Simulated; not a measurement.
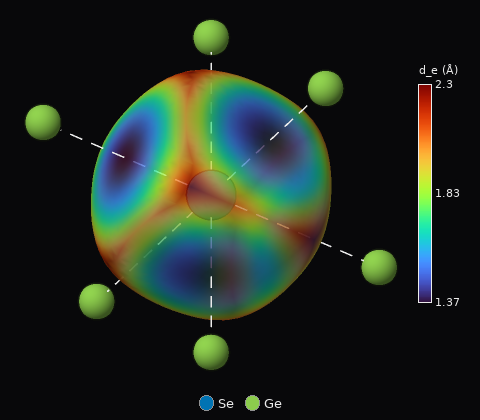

Hirshfeld surface computed for one Se atom in GeSe (Fm-3m), coloured by d_e. Dashed lines lead to the closest neighbours outside.

The surface is where the fragment's share of the procrystal density (the sum of the densities of spherically averaged neutral Hartree-Fock atoms) equals one half. d_i and d_e are the distances from the surface to the nearest nucleus inside and outside.

The cell is taken from the input geometry of an electronic-structure calculation (not necessarily at equilibrium).

```yaml
crystal:
  lattice:
    - [5.61691, 0.00000, 0.00000]
    - [0.00000, 5.61691, 0.00000]
    - [0.00000, 0.00000, 5.61691]
  atoms:
    - { symbol: Ge, position: [0.00000, 0.00000, 0.00000] }
    - { symbol: Se, position: [0.50000, 0.00000, 0.00000] }
    - { symbol: Ge, position: [0.00000, 0.50000, 0.50000] }
    - { symbol: Se, position: [0.50000, 0.50000, 0.50000] }
    - { symbol: Ge, position: [0.50000, 0.00000, 0.50000] }
    - { symbol: Se, position: [0.00000, 0.00000, 0.50000] }
    - { symbol: Ge, position: [0.50000, 0.50000, 0.00000] }
    - { symbol: Se, position: [0.00000, 0.50000, 0.00000] }
```

What is the shortest distance from the fragment to an atom outside it?

Answer. Se–Ge, 2.81 Å.

How is the surface shared among contacts (nearest atom inside ··· nearest atom outside)?

Answer. Se···Ge 100 %. The surface faces 6 neighbours with more than 2 % of its area each: 6 Ge.

Give the size and shape of the surface.

Answer. It encloses about 17.8 Å³, has an area of about 34 Å² and a globularity of 0.97 (1 for a sphere).

Cost: the r2SCAN single point behind this (2 atoms in its input) took 16 s on one thread (processor not recorded). The command was `dft run input.yaml --threads 1 --pin off --max-ram 1228MiB --backend cpu --events-out ev --progress --plain --runs-dir out`. The program was a development build.
